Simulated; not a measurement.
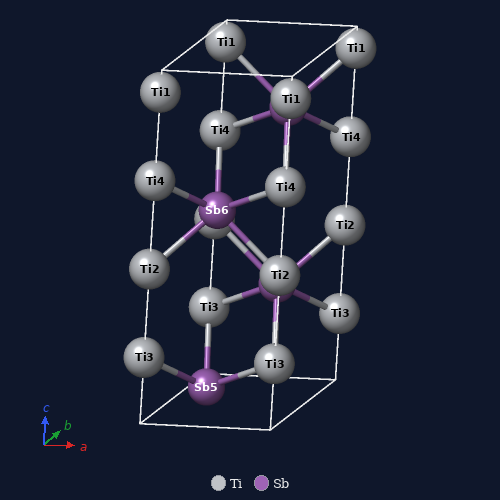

The system is TiSb (P6_3/mmc, No. 194; 8 atoms in the cell); the picture shows the reference structure. Gamma surface: rigid slide across a plane, one fault a cell; the plane is (0 0 1) of the conventional cell, and the faces at the cut hold Ti and Sb. Places are given modulo a cell vector. The map is drawn in real space over the plane of the slide. Nothing is relaxed (rigid halves, spacing across the cut fixed). Grid: 6 × 6 points; 9 points were computed and 26 follow by symmetry. At 1 point there is no value (left out of the scan, as a rule where atoms come close). Energies are in J/m², from the lowest grid point. The calculation used DFT PBE, scalar-relativistic, plane waves, PAW. Settings: cutoff 520 eV, k-mesh 11×11×3 in the order of the run's cell vectors, gaussian smearing 0.15 eV, no spin polarisation.

Its coordinates:

```yaml
crystal:
  lattice:
    - [-4.05491, 0.00000, 0.00000]
    - [-2.02745, -3.51165, 0.00000]
    - [0.00000, 0.00000, 12.47052]
  atoms:
    - { symbol: Ti, position: [0.00000, 0.00000, 0.93750] }
    - { symbol: Ti, position: [0.00000, 0.00000, 0.43750] }
    - { symbol: Ti, position: [0.00000, 0.00000, 0.18750] }
    - { symbol: Ti, position: [0.00000, 0.00000, 0.68750] }
    - { symbol: Sb, position: [0.33333, 0.33333, 0.06250] }
    - { symbol: Sb, position: [0.33333, 0.33333, 0.56250] }
    - { symbol: Sb, position: [0.66667, 0.66667, 0.31250] }
    - { symbol: Sb, position: [0.66667, 0.66667, 0.81250] }
```

Range: slide along a1 from 0.000 to 0.833; slide along a2 from 0.000 to 0.833.

### What landscape does the calculation give?

The lowest grid point is at (0/6, 0/6) of the cell vectors. There is a further well near (2/6, 2/6) of the cell vectors (0.7 J/m² above the lowest at that grid point). These are metastable stacking faults of the rigid slide. The highest grid point, (3/6, 4/6) of the cell vectors, lies 16.0 J/m² above the lowest. On the interpolated surface the easiest way out of the lowest well to the well at (2/6, 2/6) of the cell vectors passes a barrier of about 1.3 J/m².

```tsv
slide along a2 ↓, slide along a1 →	0/6	1/6	2/6	3/6	4/6	5/6
5/6	1.2	1.2	6.6	16.0	16.0	6.6
4/6	4.5	1.3	4.5	16.0	–	16.0
3/6	6.8	1.6	1.6	6.8	16.0	16.0
2/6	4.5	1.6	0.7	1.6	4.5	6.6
1/6	1.2	1.3	1.6	1.6	1.3	1.2
0/6	0.0	1.2	4.5	6.8	4.5	1.2
```

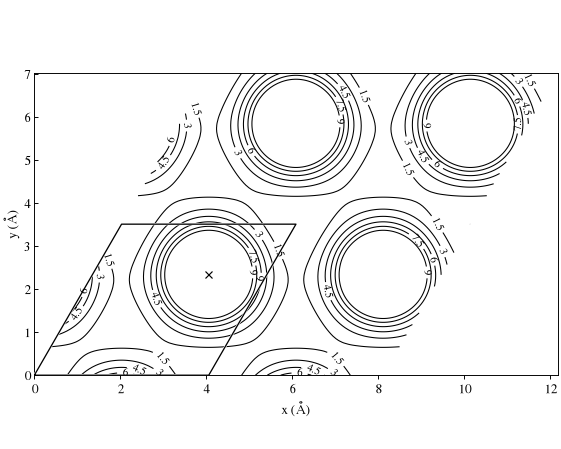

In the figure: contour lines labelled in J/m² (none above 9), crosses at grid points without a value, the outline of one cell of the 2 × 2 shown. Between grid points the surface is interpolated.

Each point was launched as `dft run input.yaml --threads 4 --pin off --max-ram 8192MiB --backend cpu --events-out ev --progress --plain --runs-dir out`. The whole map (9 points run) took 16 min on 4 threads of Arm Neoverse N1, on a shared host.
